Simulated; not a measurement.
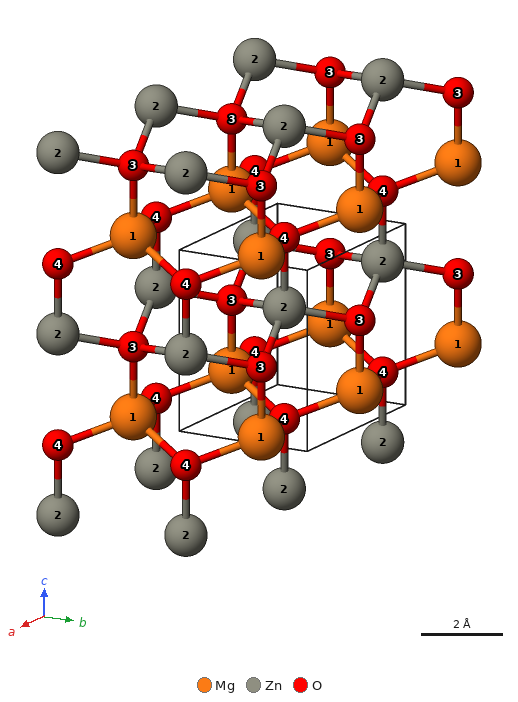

Figure 1. The input geometry (ball-and-stick view of the cell of the calculation, repeated 3 × 2 × 2, seen at an oblique angle; atoms are numbered from 1 in the order of the input).

**Run report: MgZnO2, single-point calculation**

- system: MgZnO2 (4 atoms in the cell)
- method: DFT, r2SCAN, plane waves, PAW, no spin polarisation

The structure derives from a Materials Project entry. The geometry comes from this level: r2SCAN. It belongs to a series of runs on one base structure; here: volume +6%. Figures and captions count atoms from 1; the log counts them from 0 in places.

Output
```
scf.n_extra_bands = 5 over 17 filled bands (N_el = 34.0): the run solves 22 bands
Engine: dft, aarch64-unknown-linux-gnu
Pseudopotentials: kind: paw
Pseudopotential: Mg, paw, valence charge 10, recommended cutoff 500 eV (meta_gga), Mg.paw
Pseudopotential: Zn, paw, valence charge 12, recommended cutoff 500 eV (meta_gga), Zn.paw
Pseudopotential: O, paw, valence charge 6, recommended cutoff 500 eV (meta_gga), O.paw
Functional definition: r2SCAN
  parameter k0 = 0.174
  parameter k1 = 0.065
  parameter a1 = 4.9479
  exchange = r2scan_x(k0 = k0, k1 = k1, a1 = a1)
  correlation = r2scan_c
Crystal: 4 atoms, lattice volume = 50.061 Å³
Basis set: ecut = 500 eV, 1255 PW (Γ), exchange–correlation on 100×100×160 points (64 copies of the dense FFT grid, shifted against one another)
Bands: 22, of which v1, the nominal top of the filled ones, is band 17 counted from 1 (16 counted from 0)
Symmetry: 6 space group operations
Space group: P3m1 (ITA 156), of the structure as read, at distance tolerance 3.7e-5 Å
k-points: 43 of 324 (time reversal used)
Non-local potential: Mg, projectors of the file, l = 0: 3, l = 1: 2, l = 2: 1
Non-local potential: Zn, projectors of the file, l = 0: 2, l = 1: 2, l = 2: 3, l = 3: 1
Non-local potential: O, projectors of the file, l = 0: 2, l = 1: 2, l = 2: 1
PAW form: soft (Blöchl's): semilocal exchange-correlation on the pseudo side does not see the compensation charge
PAW frozen core: Mg, regenerated for the run's functional (the file was generated under x = pbe(κ = 0.804, μ = 0.2195149727645171), c = pbe(β = 0.06672455060314922))
PAW frozen core: Zn, regenerated for the run's functional (the file was generated under x = pbe(κ = 0.804, μ = 0.2195149727645171), c = pbe(β = 0.06672455060314922))
PAW frozen core: O, regenerated for the run's functional (the file was generated under x = pbe(κ = 0.804, μ = 0.2195149727645171), c = pbe(β = 0.06672455060314922))
PAW one-centre angular grid: Mg, 302 points (default); XC on 224 Gauss nodes
PAW one-centre angular grid: Zn, 590 points (default); XC on 261 of its mesh's 2673 points in the sphere
PAW one-centre angular grid: O, 302 points (default); XC on 160 Gauss nodes
Initial density: superposition of atomic densities (neutral atoms: chi_scale 0, normalization atom), corrected by the library's trained network
Initial wavefunctions: pseudopotential atomic-orbital guess
Functional: x = r2scan, c = r2scan; τ floored in thin density (d = 2e-4 eV/Å³)
SCF iter   1: F=—  HF=-6392.929394 eV  |F-HF|=—  |Δ(HF+E_count)|=         —  Δρ=1.54e-2  dr2=5.81e-2  dr2_τ=1.02e-1  ethr=1.77e-3  ⟨swp⟩=5.0  Hψ=4085  notcnv=0  defer=125
preconditioner: auto → Resta (q_TF=auto, 2.558 Å⁻¹)  ε∞=4.3  [insulator: Δε(μ)=2.310 eV  Ē_g=14.739 eV  n_scr=22 (ndim 8)  ℏωp=26.8 eV  f_vac=0.045  ε∞_Penn≈4.3]
SCF iter   2: F=—  HF=-6392.984524 eV  |F-HF|=—  |Δ(HF+E_count)|=   5.51e-2  Δρ=4.29e-3  dr2=6.47e-3  dr2_τ=4.99e-4  ethr=1.71e-4  ⟨swp⟩=2.4  Hψ=1952  notcnv=0  defer=123
SCF iter   3: F=—  HF=-6392.983255 eV  |F-HF|=—  |Δ(HF+E_count)|=   1.27e-3  Δρ=3.67e-3  dr2=3.19e-3  dr2_τ=1.63e-4  ethr=1.90e-5  ⟨swp⟩=2.0  Hψ=1462  notcnv=0  defer=129
SCF iter   4: F=—  HF=-6392.982712 eV  |F-HF|=—  |Δ(HF+E_count)|=   5.43e-4  Δρ=5.54e-4  dr2=1.17e-4  dr2_τ=1.88e-5  ethr=9.37e-6  ⟨swp⟩=2.0  Hψ=1411  notcnv=0  defer=129
SCF iter   5: F=—  HF=-6392.982734 eV  |F-HF|=—  |Δ(HF+E_count)|=   2.25e-5  Δρ=2.33e-4  dr2=1.59e-5  dr2_τ=2.39e-6  ethr=3.45e-7  ⟨swp⟩=2.0  Hψ=1395  notcnv=0  defer=124
SCF iter   6: F=—  HF=-6392.982745 eV  |F-HF|=—  |Δ(HF+E_count)|=   1.09e-5  Δρ=1.28e-4  dr2=6.66e-6  dr2_τ=9.35e-7  ethr=4.69e-8  ⟨swp⟩=2.0  Hψ=1470  notcnv=0  defer=43
SCF iter   7: F=—  HF=-6392.982744 eV  |F-HF|=—  |Δ(HF+E_count)|=   9.18e-7  Δρ=2.59e-5  dr2=2.52e-7  dr2_τ=3.67e-8  ethr=1.96e-8  ⟨swp⟩=2.1  Hψ=1387  notcnv=0  defer=43
SCF iter   8: F=-6392.982744 eV  HF=-6392.982744 eV  |F-HF|=6.40e-9  |Δ(HF+E_count)|=   1.14e-7  Δρ=8.98e-6  dr2=3.15e-8  dr2_τ=3.19e-9  ethr=2.94e-10  ⟨swp⟩=9.6  Hψ=4559  notcnv=0
SCF 1 converged in 8 iterations: F = -6392.982744 eV  dr2 = 3.15e-8
  greatest PAW one-centre occupation: 1.000 electrons in one spin orbital (limit 2), on the Mg atom at site 0 (counted from 0), in its partial waves of l = 0
SCF converged after 8 iterations
Free energy (F): -6392.982744 eV
Harris-Foulkes:  -6392.982744 eV  (|F-HF|=6.40e-9)
Internal energy: -6392.982744 eV  (E = F + TS)
E sigma→0 (E₀):  -6392.982744 eV
Fermi energy:    5.267491 eV
--- Per-component energies (eV) ---
  E_band       = -351.876551
  E_kinetic    = 558.402464
  E_local      = -3962.593829  (includes V_loc(G=0)·N_el)
  E_nonlocal   = 813.710696
  E_hartree    = 1529.055960
  E_xc         = -297.698538
  E_vxc        = -304.559359  (∫ρ·V_xc dr)
  E_paw        = -2470.399108  (= ΣΔE_a)
  E_vpaw       = -534.361510  (= ΣTr[D̂ρ^β])
  E_aug_tail   = 0.002069  (compensation charges beyond the density's cutoff)
  E_vtau       = 19.409390  (kinetic-family band-sum trace: ∫τ·v_τ [+ j·A + Jᵃ·Aᵃ] dr)
  E_ewald      = -2563.189750
  E_core_change = -0.272709  (= ΣΔE_core)
  E_smearing   = -0.000000  (= −TS)
  E_closure    = -0.000000  (closes the sum)
  Σ components = -6392.982744   (vs F -6392.982744, Δ=0.00e0)
--- Forces (eV/Å), atoms counted from 1 ---
  atom   1  Mg    -0.00000000     0.00000000     0.00616530
  atom   2  Zn     0.00000000    -0.00000000     0.03394463
  atom   3  O      0.00000000     0.00000000     0.03921549
  atom   4  O      0.00000000    -0.00000000    -0.07903113
  max |Σ_I F_I| component: 2.94e-4 eV/Å
--- Stress (GPa, compression-positive) ---
       -7.248598      -0.000000      -0.000000
       -0.000000      -7.248598       0.000000
       -0.000000       0.000000      -6.817713
  P = ⅓ Tr σ = -7.1050 GPa (-71.050 kbar)
--- Band table (eV; the first three rows and the last of 43) ---
  k-point 0: bands = ["-70.0283", "-35.1564", "-35.1254", "-35.1254", "-12.7620", "-12.0477", "0.1618", "0.1618", "0.5599", "1.0963", "1.1130", "1.1130", "4.0205", "4.0205", "5.0635", "5.2675", "5.2675", "7.4370", "12.5567", "14.6860", "19.1444", "19.1444"]
  k-point 1: bands = ["-70.0283", "-35.1564", "-35.1254", "-35.1254", "-12.6828", "-12.1346", "0.1605", "0.1605", "0.2969", "1.1052", "1.1052", "1.5441", "4.0583", "4.0583", "4.4471", "5.2429", "5.2429", "8.3400", "11.7807", "15.4828", "19.0129", "19.0129"]
  k-point 2: bands = ["-70.0283", "-35.1565", "-35.1254", "-35.1254", "-12.5634", "-12.2617", "0.1527", "0.1593", "0.1593", "1.0975", "1.0975", "1.9339", "3.9168", "4.0977", "4.0977", "5.2166", "5.2166", "9.5043", "10.7084", "17.1171", "17.3103", "18.9076"]
  k-point 42: bands = ["-70.0269", "-35.1532", "-35.1465", "-35.1388", "-12.1404", "-11.8546", "0.3367", "0.5426", "0.6613", "1.0958", "1.1794", "1.3933", "2.3369", "2.7227", "3.2513", "4.1386", "4.5242", "13.6343", "13.9741", "14.1909", "14.6725", "14.9288"]
```

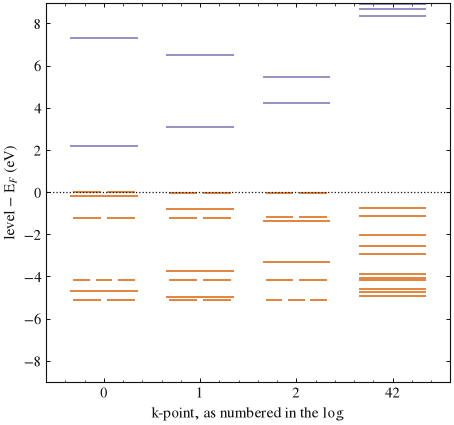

Figure 2. Kohn–Sham levels near the Fermi level (dotted) at the few k-points that the log prints; levels within 0.02 eV of each other stand side by side. Among these points the highest filled and lowest empty levels are 2.17 eV apart, which is the gap on the mesh.

The run was set up as follows.

Input
```yaml
crystal:
  lattice:
    - [3.3246470578, 0.0, 0.0]
    - [-1.6623235289, 2.8792288107, 0.0]
    - [0.0, 0.0, 5.2297399285]
  atoms:
    - { symbol: Mg, position: [0.3333333333, 0.6666666667, 0.4967934019] }
    - { symbol: Zn, position: [0.6666666667, 0.3333333333, 0.0029107466] }
    - { symbol: O, position: [0.3333333333, 0.6666666667, 0.8835121013] }
    - { symbol: O, position: [0.6666666667, 0.3333333333, 0.3887837502] }
kpoints:
  mp_grid: { grid: [9, 9, 4] }
hamiltonian:
  xc: r2scan
scf:
  occupations: { method: fixed }
  n_extra_bands: 5
output:
  forces: true
  stress: true
  eigenvalues: true
```

Launch command:
```bash
dft run input.yaml --threads 2 --pin off --max-ram 2764MiB --backend cpu --events-out ev --progress --plain --runs-dir out
```

Results in brief

```json
{"quantity": "outcome", "value": "converged"}
{"quantity": "space group (tolerance 0.01 Å)", "value": "P3m1 (156)"}
{"quantity": "electrons treated", "value": "34"}
{"quantity": "free energy", "value": "−6392.9827 eV"}
{"quantity": "Fermi energy", "value": "5.267 eV"}
{"quantity": "gap on the k-point mesh", "value": "2.17 eV"}
{"quantity": "pressure", "value": "−7.10 GPa"}
{"quantity": "largest force (length of the vector)", "value": "0.079 eV/Å"}
{"quantity": "hardware", "value": "2 threads of Arm Neoverse V2, 24 GiB of memory available, shared host"}
{"quantity": "wall time", "value": "4.9 s (CPU time 9.5 s)"}
{"quantity": "peak memory", "value": "0.46 GiB"}
```

Remarks

The cell is under a tension of 7.1 GPa at this level, so it is not at its volume of zero pressure.
